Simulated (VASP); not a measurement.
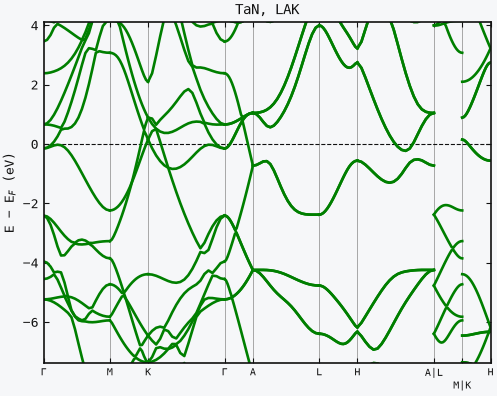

Band structure of NiAs-type TaN, space group P6_3/mmc (No. 194), 4 atoms in the cell (a = 2.922 Å, c = 5.917 Å (hexagonal axes)). Level of theory: LAK, VASP PAW PBE potentials, release 64 (Ta_pv, N), no spin polarisation, no spin-orbit coupling, 10×10×5 k mesh, 520 eV cutoff, Fermi-Dirac smearing of 0.05 eV; code VASP 6.6.1. Energies are counted from the Fermi level.

A metal: bands cross the Fermi level along this path. At M the nearest levels lie 2.24 eV below and 3.08 eV above the Fermi level.

The PAW data sets were made with another functional. Spin-orbit coupling is left out, which matters for Ta. The cell is at 4 GPa in this functional. The usual form of TaN is the ε phase (P-62m). Bands are joined in order of energy, so crossings between the computed points show as kinks or gaps.

Time and hardware: the LAK band structure behind this (4 atoms in its input) took 6.1 min on one MPI rank of AMD EPYC 9R45 (Zen 5). The command was `mpirun -np 1 vasp_std > vasp.out`. The host was shared with other jobs.
